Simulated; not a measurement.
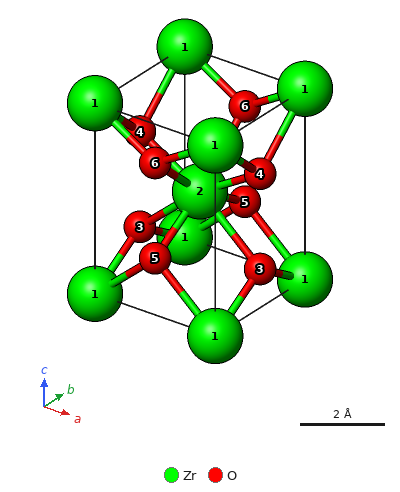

**Figure 1.** The structure (ball-and-stick view of the cell of the calculation, seen at an oblique angle; atoms are numbered from 1 in the order of the input). An atom can appear more than once, as a periodic image.

# ZrO₂: single-point calculation

ZrO₂ (P4₂/nmc, 6 atoms in the cell), computed with DFT, PBE, plane waves, PAW, no spin polarisation.

The structure derives from an entry of the Crystallography Open Database. Some settings of this run were made unusual or wrong on purpose. Figures and captions count atoms from 1; the log counts them from 0 in places.

## Input file
```yaml
crystal:
  lattice:
    - [3.5961, 0.0, 0.0]
    - [0.0, 3.5961, 0.0]
    - [0.0, 0.0, 5.177]
  atoms:
    - { symbol: Zr, position: [0.0, 0.0, 0.0] }
    - { symbol: Zr, position: [0.5, 0.5, 0.5] }
    - { symbol: O, position: [0.0, 0.5, 0.203] }
    - { symbol: O, position: [0.0, 0.5, 0.703] }
    - { symbol: O, position: [0.5, 0.0, 0.297] }
    - { symbol: O, position: [0.5, 0.0, 0.797] }
basis:
  ecutwfc: 420
kpoints:
  mp_grid: { grid: [6, 5, 7] }
hamiltonian:
  xc: pbe
scf:
  occupations: { method: gaussian, width: 0.05 }
  max_iter: 50
output:
  forces: true
  eigenvalues: true
  stress: true
```

Run on 2 threads of Intel Xeon @ 2.50GHz (Skylake/Cascade Lake), 32 GiB of memory available, shared host.

Command:
```bash
dft run input.yaml --threads 2 --pin off --max-ram 5120MiB --backend cpu --events-out ev --progress --plain --runs-dir out
```

## What the program printed
```
Warning: crystal.symmetry: narrowed to the stabiliser of the k-point mesh — unitary ops 16 → 8; excluded 8 operations that carry a point of the 6×5×7 mesh (shift [0, 0, 0]) off the mesh (the run samples exactly the mesh kpoints.mp_grid names, as under crystal.symmetry.detect: false, and its converged state has the mesh's symmetry, not the crystal's; ε∞, the Born charges and the force constants of a linear response (`dielectric:` by the response, `phonons.method: dfpt`) are averaged over those of the crystal's operations that the state keeps within a tolerance, where `mesh_tensors`, `unaveraged_element` or `gamma_mean_max_change_ev_ang2` stands beside them; a row that `dielectric.field_direction` solves alone is averaged likewise, with nothing beside; a Γ-centred mesh of equal divisions is mapped onto itself by every operation and keeps the whole group, as does a half-shifted one under kpoints.further_shifts: images)
Engine: dft, x86_64-unknown-linux-gnu
Pseudopotentials: kind: paw
Pseudopotential: Zr, paw, valence charge 12, recommended cutoff 420 eV (normal), Zr.paw
Pseudopotential: O, paw, valence charge 6, recommended cutoff 420 eV (normal), O.paw
Functional definition: PBE
  parameter kappa = 0.804
  parameter beta = 0.06672455060314922
  exchange = pbe_x(kappa = kappa, mu = beta*pi^2/3)
  correlation = pbe_c(beta = beta)
Crystal: 6 atoms, lattice volume = 66.949 Å³
Basis set: ecut = 420 eV, 1297 PW (Γ), exchange–correlation on 50×50×72 points (8 copies of the dense FFT grid, shifted against one another)
Bands: 30, of which v1, the nominal top of the filled ones, is band 24 counted from 1 (23 counted from 0)
Symmetry: 8 space group operations
k-points: 48 of 210
Non-local potential: Zr, projectors of the file, l = 0: 3, l = 1: 2, l = 2: 2, l = 3: 2
Non-local potential: O, projectors of the file, l = 0: 2, l = 1: 2, l = 2: 1
PAW form: soft (Blöchl's): semilocal exchange-correlation on the pseudo side does not see the compensation charge
PAW one-centre angular grid: Zr, 590 points (default); XC on 64 Gauss nodes
PAW one-centre angular grid: O, 110 points (default); XC on 64 Gauss nodes
Initial density: superposition of atomic densities (neutral atoms: chi_scale 0, normalization atom), corrected by the library's trained network
Initial wavefunctions: pseudopotential atomic-orbital guess
Functional: x = pbe(κ = 0.804, μ = 0.2195149727645171), c = pbe(β = 0.06672455060314922)
SCF iter   1: F=—  HF=-10647.804100 eV  |F-HF|=—  |Δ(HF+E_count)|=         —  Δρ=3.24e-3  dr2=1.54e-3  ethr=1.77e-3  ⟨swp⟩=5.1  Hψ=5946  notcnv=0
preconditioner: auto → Resta (q_TF=auto, 2.581 Å⁻¹)  ε∞=4.2  [insulator: Δε(μ)=4.024 eV  Ē_g=16.762 eV  σ=0.050 eV  W_gap=1.00  n_scr=20 (ndim 8)  ℏωp=30.1 eV  f_vac=0.019  D(μ)=0.00/eV (n_scr^D=0)  ε∞_Penn≈4.2]
SCF iter   2: F=—  HF=-10647.803953 eV  |F-HF|=—  |Δ(HF+E_count)|=   1.47e-4  Δρ=1.65e-3  dr2=4.17e-4  ethr=3.22e-6  ⟨swp⟩=2.4  Hψ=2726  notcnv=0
SCF iter   3: F=—  HF=-10647.804189 eV  |F-HF|=—  |Δ(HF+E_count)|=   2.36e-4  Δρ=3.00e-4  dr2=3.66e-5  ethr=8.68e-7  ⟨swp⟩=2.0  Hψ=2131  notcnv=0
automatic band count: iteration 3 solves 28 bands in place of 30: the levels show a gap, and the empty bands left out lie too high to hold charge; the band table lists the bands solved (type scf.n_extra_bands for more)
SCF iter   4: F=—  HF=-10647.804218 eV  |F-HF|=—  |Δ(HF+E_count)|=   2.88e-5  Δρ=8.00e-5  dr2=2.27e-6  ethr=7.63e-8  ⟨swp⟩=2.0  Hψ=2112  notcnv=0
iter 5 did not close the SCF: its close was put off for the readings that it lacked (scf_convergence_deferred on its scf_iter line)
SCF iter   5: F=-10647.804220 eV  HF=-10647.804220 eV  |F-HF|=7.83e-8  |Δ(HF+E_count)|=   1.82e-6  Δρ=1.66e-5  dr2=8.34e-8  ethr=4.72e-9  ⟨swp⟩=2.4  Hψ=2225  notcnv=0
SCF iter   6: F=-10647.804220 eV  HF=-10647.804220 eV  |F-HF|=1.06e-8  |Δ(HF+E_count)|=   8.38e-8  Δρ=5.79e-6  dr2=1.15e-8  ethr=1.74e-10  ⟨swp⟩=2.6  Hψ=4859  notcnv=0
SCF 1 converged in 6 iterations: F = -10647.804220 eV  dr2 = 1.15e-8
  greatest PAW one-centre occupation: 0.995 electrons in one spin orbital (limit 2), on the Zr atom at site 1 (counted from 0), in its partial waves of l = 0
```

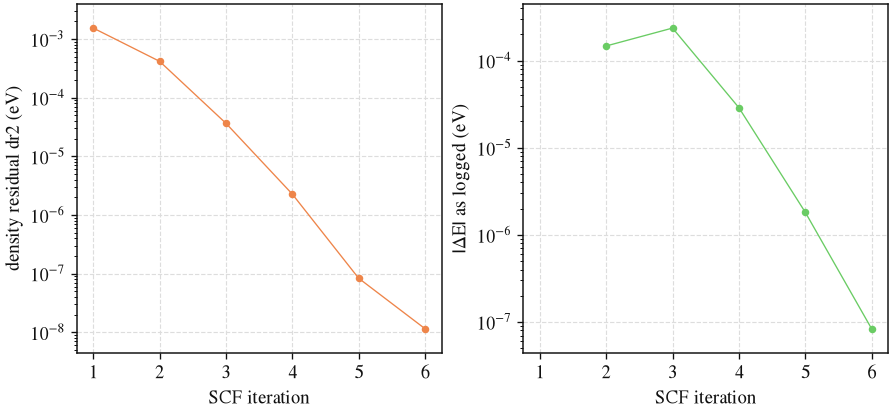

**Figure 2.** Convergence of the self-consistent field: density residual dr2 and size of the energy change against the SCF iteration. The residual falls at every step.

```
SCF converged after 6 iterations
Free energy (F): -10647.804220 eV
Harris-Foulkes:  -10647.804220 eV  (|F-HF|=1.06e-8)
Internal energy: -10647.804220 eV  (E = F + TS)
E sigma→0 (E₀):  -10647.804220 eV
Fermi energy:    13.324960 eV
--- Per-component energies (eV) ---
  E_band       = -136.133762
  E_kinetic    = 1376.649138
  E_local      = -2327.261674  (includes V_loc(G=0)·N_el)
  E_nonlocal   = 342.947641
  E_hartree    = 768.889391
  E_xc         = -624.170247
  E_vxc        = -765.989398  (∫ρ·V_xc dr)
  E_paw        = -6537.998123  (= ΣΔE_a)
  E_vpaw       = -300.269961  (= ΣTr[D̂ρ^β])
  E_aug_tail   = 0.010059  (compensation charges beyond the density's cutoff)
  E_ewald      = -3646.870405
  E_smearing   = -0.000000  (= −TS)
  E_closure    = -0.000000  (closes the sum)
  Σ components = -10647.804220   (vs F -10647.804220, Δ=0.00e0)
--- Forces (eV/Å), atoms counted from 1 ---
  atom   1  Zr     0.00000000     0.00000000     0.00015697
  atom   2  Zr     0.00000000     0.00000000    -0.00015697
  atom   3  O      0.00000000     0.00000000    -0.04062432
  atom   4  O      0.00000000     0.00000000    -0.04078921
  atom   5  O      0.00000000     0.00000000     0.04062432
  atom   6  O      0.00000000     0.00000000     0.04078921
  max |Σ_I F_I| component: 6.94e-18 eV/Å
--- Stress (GPa, compression-positive) ---
        4.962319       0.000000       0.000000
        0.000000       4.962789       0.000000
        0.000000       0.000000       5.904139
  P = ⅓ Tr σ = 5.2764 GPa (52.764 kbar)
--- Band table (eV; the first three rows and the last of 48) ---
  k-point 0: bands = ["-36.1032", "-36.0475", "-14.6747", "-14.1250", "-14.1250", "-13.9998", "-13.9690", "-13.9690", "-6.2794", "-5.0434", "-4.3565", "-4.0507", "6.3127", "6.6426", "6.7844", "6.7844", "8.8564", "8.8564", "10.0443", "10.0443", "10.7765", "11.2026", "11.2027", "11.2038", "15.3340", "15.8582", "16.4435", "16.5867"]
  k-point 1: bands = ["-36.1005", "-36.0502", "-14.6454", "-14.1174", "-14.1174", "-14.0384", "-13.9768", "-13.9768", "-6.1895", "-4.9999", "-4.4653", "-4.1033", "6.4828", "6.8323", "6.8424", "6.8424", "8.6139", "8.6139", "10.2500", "10.2500", "10.4423", "10.8984", "11.2193", "11.2194", "15.3864", "15.9385", "16.4682", "16.5119"]
  k-point 2: bands = ["-36.0928", "-36.0580", "-14.5616", "-14.1430", "-14.0961", "-14.0961", "-13.9986", "-13.9986", "-5.9371", "-4.8751", "-4.7546", "-4.2530", "6.9731", "7.0147", "7.0147", "7.3708", "8.1569", "8.1569", "9.6316", "10.1218", "10.5822", "10.5822", "11.2560", "11.2561", "15.5373", "16.1461", "16.3116", "16.5282"]
  k-point 47: bands = ["-36.0432", "-36.0432", "-14.5310", "-14.5310", "-14.4127", "-14.4127", "-14.1317", "-14.1317", "-4.6133", "-4.6133", "-4.4456", "-4.4456", "6.9834", "6.9834", "7.6286", "7.6286", "9.0350", "9.0350", "9.6422", "9.6422", "10.1800", "10.1800", "11.1540", "11.1540", "16.4501", "16.4501", "16.7583", "16.7583"]
```

## Outcome

```json
{"quantity": "outcome", "value": "converged"}
{"quantity": "space group (tolerance 0.01 Å)", "value": "P4₂/nmc (137)"}
{"quantity": "electrons treated", "value": "48"}
{"quantity": "free energy", "value": "−10647.8042 eV"}
{"quantity": "Fermi energy", "value": "13.325 eV"}
{"quantity": "gap on the k-point mesh", "value": "4.02 eV"}
{"quantity": "pressure", "value": "5.28 GPa"}
{"quantity": "largest force (length of the vector)", "value": "0.041 eV/Å"}
{"quantity": "wall time", "value": "3.4 s (CPU time 6.2 s)"}
{"quantity": "peak memory", "value": "0.43 GiB"}
```

This input holds a deliberate fault: a mesh that breaks the symmetry (`kpoints.mp_grid.grid`). It hardly changed the energy here: the run converged to that of the sound run within 1 meV per atom. Warnings of the run: the k-point mesh lowers the symmetry that the run can use.
